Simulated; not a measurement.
# ZrO2: B on a O site, part 3 of 4

What does B on a O site do to the electrons of ZrO2 (P4_2/nmc host)? The defect is relaxed in a supercell and its densities are compared with the perfect crystal's.

DFT PBE, scalar-relativistic, plane waves, PAW.

### Step 4. The neutral defect

Contents of input.yaml:

```yaml
crystal:
  lattice:
    - [3.5961, -3.5961, -5.177]
    - [3.5961, -3.5961, 5.177]
    - [-7.1922, -7.1922, 0.0]
  atoms:
    - { symbol: Zr, position: [0.0131370819, 0.0027419997, 0.0118490261], spin: 0.1 }
    - { symbol: Zr, position: [0.5022802521, 0.502141937, -0.0005985279] }
    - { symbol: Zr, position: [0.7477661506, 0.7361088498, 0.7383599723], spin: 0.1 }
    - { symbol: Zr, position: [0.2478905367, 0.2470669132, 0.7510963926] }
    - { symbol: Zr, position: [0.5004381443, 0.497849575, 0.4972408309] }
    - { symbol: Zr, position: [-0.0043667425, 0.0009167816, 0.5017310577] }
    - { symbol: Zr, position: [0.2512059916, 0.2490071951, 0.2532487298] }
    - { symbol: Zr, position: [0.7488038262, 0.7537612337, 0.248697138] }
    - { symbol: Zr, position: [0.7483733337, 0.2556212351, 0.747889984], spin: 0.05 }
    - { symbol: Zr, position: [0.249839997, 0.7458447459, 0.7510476334] }
    - { symbol: Zr, position: [0.4958078532, 0.0003060582, 0.5015019872] }
    - { symbol: Zr, position: [0.0045351488, 0.5006044943, 0.4980632871] }
    - { symbol: Zr, position: [0.2489209199, 0.7454135337, 0.2524078679] }
    - { symbol: Zr, position: [0.7485869222, 0.2538292827, 0.2491853984] }
    - { symbol: Zr, position: [0.0033503819, 0.5001227978, -0.0004583059] }
    - { symbol: Zr, position: [0.4937982276, 0.0016496423, 0.0028257988], spin: 0.2 }
    - { symbol: B, position: [0.7705052611, 0.9784159577, 0.875253598], spin: 1.03 }
    - { symbol: O, position: [0.2767641458, 0.4726364815, 0.8752706149] }
    - { symbol: O, position: [0.5176289315, 0.7229680713, 0.6225504372] }
    - { symbol: O, position: [0.0220675328, 0.2259044372, 0.6249021502] }
    - { symbol: O, position: [0.2723189792, 0.4768101973, 0.3753212624] }
    - { symbol: O, position: [0.7726930252, 0.9764725478, 0.3753814335] }
    - { symbol: O, position: [0.0263365594, 0.2324915172, 0.1277007905] }
    - { symbol: O, position: [0.5235504023, 0.7280022871, 0.1254624886] }
    - { symbol: O, position: [0.5248534283, 0.224560672, 0.8751319893], spin: 0.06 }
    - { symbol: O, position: [0.0266237229, 0.7220764555, 0.8746506872] }
    - { symbol: O, position: [0.2748002146, 0.977663832, 0.6321820533] }
    - { symbol: O, position: [0.772280771, 0.4759842253, 0.6150322438] }
    - { symbol: O, position: [0.0226288381, 0.7262742532, 0.3747355538] }
    - { symbol: O, position: [0.5229595778, 0.2260257944, 0.3751638796] }
    - { symbol: O, position: [0.7712546977, 0.4745083586, 0.1183002362] }
    - { symbol: O, position: [0.2728034453, 0.9774107938, 0.1353330493] }
    - { symbol: O, position: [0.9790711645, 0.277568826, 0.8732296409], spin: 0.06 }
    - { symbol: O, position: [0.4719884179, 0.7706218387, 0.8772148807], spin: 0.06 }
    - { symbol: O, position: [0.7245825262, 0.0219184271, 0.6227839503], spin: 0.07 }
    - { symbol: O, position: [0.2242893841, 0.5205315982, 0.6258544234] }
    - { symbol: O, position: [0.4739093259, 0.7750322353, 0.3758486633] }
    - { symbol: O, position: [0.9741402123, 0.2752684388, 0.3745537964] }
    - { symbol: O, position: [0.2287184862, 0.5257142846, 0.1246440786] }
    - { symbol: O, position: [0.7273462292, 0.0254834567, 0.1277483772], spin: 0.06 }
    - { symbol: O, position: [0.7223435788, 0.5188769939, 0.8670031091] }
    - { symbol: O, position: [0.2304700802, 0.026846135, 0.883379104] }
    - { symbol: O, position: [0.4755615991, 0.2755572623, 0.6249715784] }
    - { symbol: O, position: [0.9785135003, 0.7706163657, 0.6222460833] }
    - { symbol: O, position: [0.2253702938, 0.0278003499, 0.3821632289] }
    - { symbol: O, position: [0.7213251448, 0.5238127187, 0.3681284815] }
    - { symbol: O, position: [0.9779767747, 0.7710297973, 0.1271873118] }
    - { symbol: O, position: [0.4733432924, 0.2740274851, 0.1253003999] }
magnetization:
  spin_polarized: true
basis:
  ecutwfc: 420
  fft_grid_basis: typed
kpoints:
  mp_grid: { grid: [2, 2, 1] }
hamiltonian:
  xc: pbe
  pseudopotentials: { kind: paw }
scf:
  occupations: { method: gaussian, width: 0.05 }
output:
  forces: true
  stress: false
  eigenvalues: true
  bader: true
  write_density: true
  volumetric_format: npy
  populations: true
```

Run with:

```console
dft run input.yaml --threads 4 --pin off --max-ram 10240MiB --backend cpu --events-out ev --progress --plain --runs-dir out
```

Log:

```text
Warning: where an SCF of this run starts from atoms to list the orders of its open shells, B (site 16, from 0) starts with 1.00 μB on its 2p shell, in the place of the 1.03 μB that the deck gives it: its open shells can hold no more by Hund's first rule. To start from spheres of the given moment, type scf.initial_density.shell_occupations: []
Warning: RAYON_NUM_THREADS=4 ignored (pool sized by the plan → 4); use --threads N
Engine: dft, aarch64-unknown-linux-gnu
Pseudopotentials: kind: paw
Pseudopotential: Zr, paw, valence charge 12, recommended cutoff 420 eV (normal), Zr.paw
Pseudopotential: B, paw, valence charge 3, recommended cutoff 420 eV (normal), B.paw
Pseudopotential: O, paw, valence charge 6, recommended cutoff 420 eV (normal), O.paw
Functional definition: PBE
  parameter kappa = 0.804
  parameter beta = 0.06672455060314922
  exchange = pbe_x(kappa = kappa, mu = beta*pi^2/3)
  correlation = pbe_c(beta = beta)
Crystal: 48 atoms, lattice volume = 535.589 Å³
Basis set: ecut = 420 eV, 10397 PW (Γ), exchange–correlation on 100×100×144 points (8 copies of the dense FFT grid, shifted against one another)
Bands: 240, of which v1, the nominal top of the filled ones, is band 191 counted from 1 (190 counted from 0)
Symmetry: 1 space group operations
Space group: P1 (ITA 1), of the structure as read, at distance tolerance 8.1e-5 Å
Magnetic group: BNS 1.1 (UNI 1), of the structure as read, at distance tolerance 8.1e-5 Å
k-points: 4
Non-local potential: Zr, projectors of the file, l = 0: 3, l = 1: 2, l = 2: 2, l = 3: 2
Non-local potential: B, projectors of the file, l = 0: 2, l = 1: 2, l = 2: 1
Non-local potential: O, projectors of the file, l = 0: 2, l = 1: 2, l = 2: 1
PAW form: soft (Blöchl's): semilocal exchange-correlation on the pseudo side does not see the compensation charge
PAW one-centre angular grid: Zr, 590 points (default); XC on 64 Gauss nodes
PAW one-centre angular grid: B, 110 points (default); XC on 64 Gauss nodes
PAW one-centre angular grid: O, 110 points (default); XC on 64 Gauss nodes
Initial density: superposition of atomic densities (chi_scale 0.1, normalization cell, long waves kept (reshape's long-wave potential 0.40 eV rms))
Starting moments: Σ|m| = 1.79 μB on 10 of 48 sites
Initial wavefunctions: pseudopotential atomic-orbital guess
Functional: x = pbe(κ = 0.804, μ = 0.2195149727645171), c = pbe(β = 0.06672455060314922)
SCF iter   1: F=—  HF=-84751.860102 eV  |F-HF|=—  |Δ(HF+E_count)|=         —  Δρ=3.35e-2 (↑3.35e-2 ↓3.04e-2)  dr2=2.93e1  dr2_m=2.82e-1  M=3.000 μB ∫|m|=3.003 μB  β_m=0.30  ethr=3.10e-3  ⟨swp⟩=4.4  Hψ=6867  notcnv=0  defer=121
Mixer restart at iter 1: flushing history
preconditioner: auto → Resta (q_TF=auto, 2.578 Å⁻¹)  ε∞=4.2  [insulator: Δε(μ)=0.342 eV  Ē_g=16.745 eV  σ=0.050 eV  W_gap=1.00  n_scr=144 (ndim 8)  ℏωp=30.0 eV  f_vac=0.000  D(μ)=0.00/eV (n_scr^D=0)  ε∞_Penn≈4.2]
spin=Collinear: Resta preconditioning applied to the charge; magnetization (m = ρ↑ − ρ↓) channel mixes plain (no charge-response kernel on spin).
SCF iter   2: F=—  HF=-84753.849948 eV  |F-HF|=—  |Δ(HF+E_count)|=    1.99e0  Δρ=2.34e-2 (↑2.34e-2 ↓2.00e-2)  dr2=1.28e1  dr2_m=1.51e-1  M=3.000 μB ∫|m|=3.007 μB  β_m=0.54  ethr=3.10e-3  ⟨swp⟩=2.0  Hψ=3033  notcnv=0  defer=335
SCF iter   3: F=—  HF=-84762.311540 eV  |F-HF|=—  |Δ(HF+E_count)|=    8.46e0  Δρ=8.08e-3 (↑8.08e-3 ↓7.78e-3)  dr2=1.33e0  dr2_m=1.42e-2  M=3.000 μB ∫|m|=3.029 μB  β_m=0.59  ethr=3.10e-3  ⟨swp⟩=2.5  Hψ=2893  notcnv=0  defer=337
SCF iter   4: F=—  HF=-84762.804413 eV  |F-HF|=—  |Δ(HF+E_count)|=   4.93e-1  Δρ=3.81e-3 (↑3.81e-3 ↓3.66e-3)  dr2=2.35e-1  dr2_m=3.33e-3  M=3.000 μB ∫|m|=3.034 μB  β_m=0.76  ethr=3.50e-4  ⟨swp⟩=2.2  Hψ=2993  notcnv=0  defer=333
SCF iter   5: F=—  HF=-84762.884488 eV  |F-HF|=—  |Δ(HF+E_count)|=   8.01e-2  Δρ=1.81e-3 (↑1.74e-3 ↓1.81e-3)  dr2=7.45e-2  dr2_m=1.60e-4  M=3.000 μB ∫|m|=3.032 μB  β_m=0.69  ethr=6.17e-5  ⟨swp⟩=2.0  Hψ=2746  notcnv=0  defer=333
SCF iter   6: F=—  HF=-84762.878873 eV  |F-HF|=—  |Δ(HF+E_count)|=   5.62e-3  Δρ=5.36e-4 (↑5.36e-4 ↓4.94e-4)  dr2=4.52e-3  dr2_m=6.82e-5  M=3.000 μB ∫|m|=3.032 μB  β_m=0.82  ethr=1.96e-5  ⟨swp⟩=2.0  Hψ=3062  notcnv=0  defer=333
SCF iter   7: F=—  HF=-84762.888148 eV  |F-HF|=—  |Δ(HF+E_count)|=   9.27e-3  Δρ=3.37e-4 (↑3.06e-4 ↓3.37e-4)  dr2=2.11e-3  dr2_m=1.38e-5  M=3.000 μB ∫|m|=3.032 μB  β_m=0.75  ethr=1.19e-6  ⟨swp⟩=2.0  Hψ=2931  notcnv=0  defer=333
SCF iter   8: F=—  HF=-84762.888816 eV  |F-HF|=—  |Δ(HF+E_count)|=   6.68e-4  Δρ=1.14e-4 (↑1.14e-4 ↓1.02e-4)  dr2=2.01e-4  dr2_m=9.56e-6  M=3.000 μB ∫|m|=3.032 μB  β_m=0.77  ethr=5.53e-7  ⟨swp⟩=2.0  Hψ=2926  notcnv=0  defer=333
SCF iter   9: F=—  HF=-84762.888904 eV  |F-HF|=—  |Δ(HF+E_count)|=   8.87e-5  Δρ=3.49e-5 (↑3.49e-5 ↓2.73e-5)  dr2=1.51e-5  dr2_m=6.78e-7  M=3.000 μB ∫|m|=3.032 μB  β_m=0.88  ethr=5.28e-8  ⟨swp⟩=2.0  Hψ=2726  notcnv=0  defer=333
SCF iter  10: F=—  HF=-84762.888936 eV  |F-HF|=—  |Δ(HF+E_count)|=   3.19e-5  Δρ=2.27e-5 (↑2.27e-5 ↓2.26e-5)  dr2=9.08e-6  dr2_m=1.56e-8  M=3.000 μB ∫|m|=3.032 μB  β_m=0.73  ethr=3.96e-9  ⟨swp⟩=2.0  Hψ=2932  notcnv=0  defer=333
SCF iter  11: F=—  HF=-84762.888936 eV  |F-HF|=—  |Δ(HF+E_count)|=   4.05e-7  Δρ=6.37e-6 (↑5.98e-6 ↓6.37e-6)  dr2=6.02e-7  dr2_m=5.04e-9  M=3.000 μB ∫|m|=3.032 μB  β_m=0.74  ethr=2.38e-9  ⟨swp⟩=2.0  Hψ=2920  notcnv=0  defer=333
SCF iter  12: F=—  HF=-84762.888936 eV  |F-HF|=—  |Δ(HF+E_count)|=   6.68e-7  Δρ=1.91e-6 (↑1.88e-6 ↓1.91e-6)  dr2=5.56e-8  dr2_m=9.12e-10  M=3.000 μB ∫|m|=3.032 μB  β_m=0.77  ethr=1.58e-10  ⟨swp⟩=2.0  Hψ=2929  notcnv=0  defer=333
SCF iter  13: F=-84762.888936 eV  HF=-84762.888936 eV  |F-HF|=2.68e-9  |Δ(HF+E_count)|=   7.44e-8  Δρ=7.38e-7 (↑7.23e-7 ↓7.38e-7)  dr2=8.91e-9  dr2_m=4.40e-11  M=3.000 μB ∫|m|=3.032 μB  ethr=1.46e-11  ⟨swp⟩=10.4  Hψ=8861  notcnv=0
SCF 1 converged in 13 iterations: F = -84762.888936 eV  dr2 = 8.91e-9
SCF converged after 13 iterations
Magnetization: 3.0000 μB (192.0000 up, 189.0000 down)
Absolute magnetization: 3.0333 μB (∫|ρ↑−ρ↓|, with the PAW one-centre terms)
Spin contamination: 0.0067 ħ² per cell (⟨S²⟩ above its minimum at these occupations)
Per-site moments (μB) at R_I (Å): [(0.10051850065250763, 0.842546304132232), (0.003954600007110556, 0.8559633440584863), (0.10090218385286434, 0.8433852462529944), (0.0039326230045355435, 0.8560334821191931), (0.0007787406412422621, 0.8546543965661223), (0.001179292512352349, 0.851497178943888), (0.0007844012287352598, 0.8542973621751476), (0.001166608165145177, 0.8521301929039523), (0.05181275630915172, 0.8597439152206023), (0.007083894817875644, 0.8478293474515823), (0.004198721230597033, 0.854728661394217), (0.002480378956056698, 0.8499395754799316), (0.002475652220192305, 0.8497869028167173), (0.004189723728976283, 0.8540223527538973), (0.0069374367039360535, 0.8480846768770022), (0.05206367442836516, 0.8595084399025947), (1.0322489465243443, 0.9267728982937187), (0.010581854666835543, 0.8559633440584863), (0.005551334727677672, 0.8433852462529944), (0.003402195954599108, 0.851497178943888), (0.0005013066135656415, 0.8542973621751476), (0.00811960558143789, 0.854425008225893), (0.005651424236019659, 0.842546304132232), (0.003402842049200397, 0.8521301929039523), (0.06477073687285526, 0.8595084399025947), (0.04675820960257943, 0.8478293474515823), (0.00035548842023247734, 0.8567616081206241), (0.03814883248449032, 0.8531397803084588), (0.001280395820045214, 0.8510076901081569), (0.001640610493401027, 0.8605260730604866), (0.0003684114904291241, 0.8573146825659053), (0.03785491134650162, 0.8526135775960979), (0.05968008680649621, 0.8533906678949738), (0.06058355983921763, 0.8521752134794741), (0.06550007794609956, 0.854728661394217), (0.0005345905727323668, 0.8499395754799316), (0.0016029297146393196, 0.8529902152115149), (0.001609556656200546, 0.8541968459980792), (0.0005479735639093105, 0.8497869028167173), (0.06512596251324565, 0.8540223527538973), (0.005404303209289628, 0.8474870459766942), (0.005436929337232108, 0.8469649458197447), (0.0003618052986410501, 0.8566211748026339), (0.007925477449340782, 0.8500641817339651), (0.004519435274845544, 0.8539001709042142), (0.004520184874765057, 0.8542171148806229), (0.00827208653058493, 0.8507621625240003), (0.0003718252343304965, 0.8568646937212321)]
Free energy (F): -84762.888936 eV
Harris-Foulkes:  -84762.888936 eV  (|F-HF|=2.68e-9)
Internal energy: -84762.888936 eV  (E = F + TS)
E sigma→0 (E₀):  -84762.888936 eV
Fermi energy:    13.836613 eV
--- Per-component energies (eV) ---
  E_band       = -1078.261182
  E_kinetic    = 10897.694091
  E_local      = -18643.586345  (includes V_loc(G=0)·N_el)
  E_nonlocal   = 2714.265107
  E_hartree    = 6199.484041
  E_xc         = -4953.357461
  E_vxc        = -6074.166650  (∫ρ·V_xc dr)
  E_paw        = -52226.475100  (= ΣΔE_a)
  E_vpaw       = -2371.513762  (= ΣTr[D̂ρ^β])
  E_aug_tail   = 0.077832  (compensation charges beyond the density's cutoff)
  E_ewald      = -28750.991101
  E_smearing   = -0.000000  (= −TS)
  E_closure    = -0.000000  (closes the sum)
  Σ components = -84762.888936   (vs F -84762.888936, Δ=0.00e0)
--- Forces (eV/Å), atoms counted from 1 ---
  atom   1  Zr    -0.02496353     0.00431177    -0.00003568
  atom   2  Zr    -0.01136210    -0.00010011    -0.02401917
  atom   3  Zr     0.01154195     0.00865976     0.00361109
  atom   4  Zr     0.00876657    -0.00018690    -0.01540945
  atom   5  Zr    -0.00102463    -0.00610721    -0.02725209
  atom   6  Zr     0.01889135     0.01485880    -0.00021487
  atom   7  Zr     0.00396958     0.00049102    -0.03108310
  atom   8  Zr    -0.01981083    -0.01133907     0.01055875
  atom   9  Zr     0.00246326     0.02358398     0.06250217
  atom  10  Zr    -0.04630210     0.00149088     0.03517606
  atom  11  Zr     0.01423121     0.02947722     0.01173492
  atom  12  Zr    -0.00842804     0.02606485    -0.01978165
  atom  13  Zr     0.00720652    -0.00893823    -0.02384412
  atom  14  Zr    -0.00183271    -0.03874803     0.00180920
  atom  15  Zr     0.04470135     0.00046750     0.03033439
  atom  16  Zr    -0.01365610    -0.00422321     0.05795846
  atom  17  B      0.00052218    -0.00572546    -0.04447066
  atom  18  O      0.00214007    -0.00626198     0.00263723
  atom  19  O      0.01358874    -0.00728495     0.01428951
  atom  20  O      0.00295370    -0.00565926    -0.00211176
  atom  21  O      0.00448272    -0.00577567     0.00313558
  atom  22  O      0.00492308     0.01020193    -0.00002524
  atom  23  O     -0.01644012     0.00400206     0.01069072
  atom  24  O     -0.00712338     0.00826567    -0.00557792
  atom  25  O     -0.00130515     0.00079432     0.00515011
  atom  26  O      0.00852294    -0.00659852     0.02709317
  atom  27  O      0.01096635    -0.00607008    -0.00327197
  atom  28  O     -0.01284175    -0.00920710     0.01146674
  atom  29  O     -0.00433706    -0.00410614     0.00527810
  atom  30  O     -0.00163023    -0.00343270    -0.00406361
  atom  31  O      0.01137419     0.00376435     0.00186372
  atom  32  O      0.01700059     0.00928562     0.00740782
  atom  33  O     -0.03741621     0.00020129     0.00576774
  atom  34  O      0.02358145     0.00091629     0.00496101
  atom  35  O     -0.01415785    -0.00207276     0.00555854
  atom  36  O     -0.00120994    -0.00682435    -0.00525682
  atom  37  O      0.01282279    -0.00312633     0.01210935
  atom  38  O     -0.01353061    -0.00413132     0.01271190
  atom  39  O      0.00536377     0.00542395    -0.00575347
  atom  40  O      0.00597239    -0.00189460    -0.00731854
  atom  41  O     -0.02538617    -0.00882013    -0.04382623
  atom  42  O      0.02699114     0.01132324    -0.04018076
  atom  43  O     -0.01204010    -0.00616322    -0.01706393
  atom  44  O      0.01571526     0.00035229     0.00054253
  atom  45  O     -0.00162863    -0.01041009    -0.00987368
  atom  46  O     -0.00367320     0.00516053    -0.00004368
  atom  47  O     -0.00512913    -0.00546039    -0.00336881
  atom  48  O      0.00653546     0.00957092    -0.01049635
  max |Σ_I F_I| component: 5.21e-6 eV/Å
--- Band table (eV; the first three rows and the last of 8) ---
[... 4 lines left out ...]
--- Löwdin populations: 48 sites ---
  site symbol       q [e]    m [muB]
     0     Zr     10.6751     0.2403
     1     Zr     10.5424     0.0093
     2     Zr     10.6747     0.2405
     3     Zr     10.5423     0.0092
     4     Zr     10.5551     0.0022
     5     Zr     10.5534     0.0022
     6     Zr     10.5551     0.0022
     7     Zr     10.5530     0.0022
     8     Zr     10.6188     0.1167
     9     Zr     10.5545     0.0150
    10     Zr     10.5486     0.0082
    11     Zr     10.5612     0.0052
    12     Zr     10.5621     0.0051
    13     Zr     10.5495     0.0082
    14     Zr     10.5536     0.0147
    15     Zr     10.6188     0.1172
    16      B      3.5589     1.5927
    17      O      6.6712     0.0097
    18      O      6.6604     0.0068
    19      O      6.6708     0.0042
    20      O      6.6673     0.0006
    21      O      6.6700     0.0077
    22      O      6.6594     0.0069
    23      O      6.6711     0.0042
    24      O      6.6460     0.0668
    25      O      6.6538     0.0499
    26      O      6.6768     0.0004
    27      O      6.6553     0.0526
    28      O      6.6714     0.0014
    29      O      6.6746     0.0018
    30      O      6.6766     0.0004
    31      O      6.6551     0.0523
    32      O      6.6553     0.0637
    33      O      6.6549     0.0648
    34      O      6.6598     0.0691
    35      O      6.6685     0.0005
    36      O      6.6755     0.0018
    37      O      6.6762     0.0018
    38      O      6.6687     0.0006
    39      O      6.6595     0.0688
    40      O      6.6624     0.0066
    41      O      6.6623     0.0066
    42      O      6.6778     0.0006
    43      O      6.6645     0.0091
    44      O      6.6750     0.0051
    45      O      6.6748     0.0051
    46      O      6.6651     0.0095
    47      O      6.6781     0.0006
  spilling = 0.004106 (of n_electrons = 381.000000)
--- Bader charges: 48 sites ---
  site symbol  charge [e]  shift [e]    m [muB]
     0     Zr      2.4238     0.0001     0.2242
     1     Zr      2.6164     0.0001     0.0077
     2     Zr      2.4242     0.0000     0.2245
     3     Zr      2.6165     0.0001     0.0076
     4     Zr      2.6091     0.0003     0.0015
     5     Zr      2.6076     0.0004     0.0023
     6     Zr      2.6091     0.0003     0.0015
     7     Zr      2.6078     0.0004     0.0022
     8     Zr      2.5138     0.0001     0.1156
     9     Zr      2.6032     0.0004     0.0131
    10     Zr      2.6099     0.0002     0.0074
    11     Zr      2.6046     0.0004     0.0047
    12     Zr      2.6039     0.0004     0.0047
    13     Zr      2.6095     0.0002     0.0074
    14     Zr      2.6040     0.0004     0.0128
    15     Zr      2.5137     0.0001     0.1161
    16      B     -0.8455     0.0011     1.5805
    17      O     -1.3020     0.0001     0.0142
    18      O     -1.3025     0.0003     0.0077
    19      O     -1.3027     0.0001     0.0058
    20      O     -1.3134     0.0001     0.0008
    21      O     -1.2970     0.0002     0.0091
    22      O     -1.3017     0.0003     0.0079
    23      O     -1.3031     0.0001     0.0058
    24      O     -1.2831     0.0001     0.0821
    25      O     -1.2892     0.0004     0.0622
    26      O     -1.3051     0.0001     0.0008
    27      O     -1.3003     0.0001     0.0438
    28      O     -1.3039     0.0002     0.0015
    29      O     -1.3084     0.0000     0.0021
    30      O     -1.3050     0.0001     0.0008
    31      O     -1.3004     0.0001     0.0435
    32      O     -1.2902     0.0001     0.0766
    33      O     -1.2894     0.0001     0.0776
    34      O     -1.2979     0.0000     0.0815
    35      O     -1.2972     0.0002     0.0009
    36      O     -1.3046     0.0002     0.0020
    37      O     -1.3053     0.0001     0.0020
    38      O     -1.2973     0.0002     0.0009
    39      O     -1.2978     0.0000     0.0811
    40      O     -1.3024     0.0002     0.0097
    41      O     -1.3025     0.0002     0.0097
    42      O     -1.3068     0.0001     0.0009
    43      O     -1.3039     0.0002     0.0120
    44      O     -1.3037     0.0002     0.0048
    45      O     -1.3035     0.0002     0.0048
    46      O     -1.3041     0.0002     0.0125
    47      O     -1.3071     0.0000     0.0009
  estimated error of the sums over rays = 7.0e-4 e
```

It took 2.4 min on 4 threads of Arm Neoverse V1, shared host; peak memory 2.8 GiB.

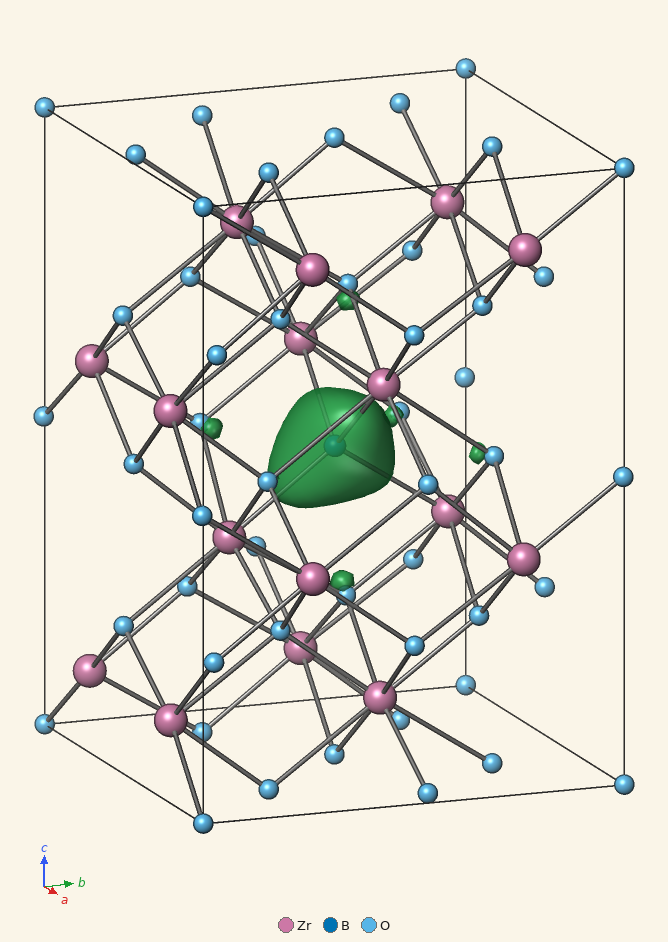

Spin density (up less down): green surfaces at +0.15 (nothing reaches −0.15) e/Å³, in the supercell (defect at the centre) seen slightly off an axis.

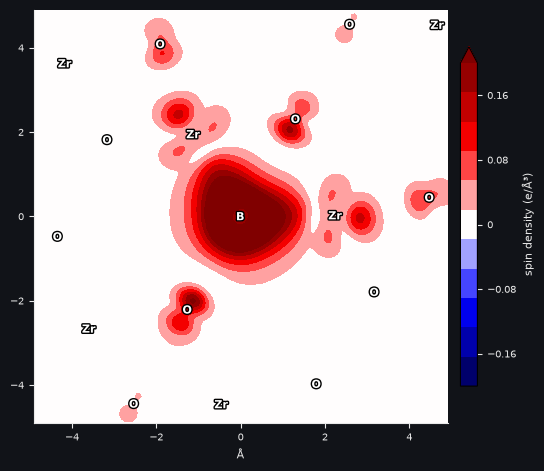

Also shown: a map on a plane through the defect site (centre) and two of its neighbours.

*How large is the moment, and where does it sit?*

- The supercell carries 3.0 μB.
- The unpaired spin is localised: about 90 % lies on the atoms within 3.2 Å of the site, which are 25 % of all atoms; mostly on the B atom at the site (55 %) and two Zr atoms 2.2 Å from the site (10 % together).

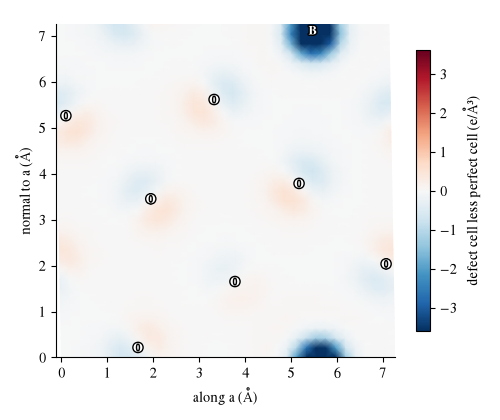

Density of the defect cell less that of the perfect one in a lattice plane of the grid's cell (edges 7.26 and 7.26 Å, at 0.873 of the third edge), which holds B and O; moved atoms show as pairs of gain and loss.

[end of part 3 of 4]
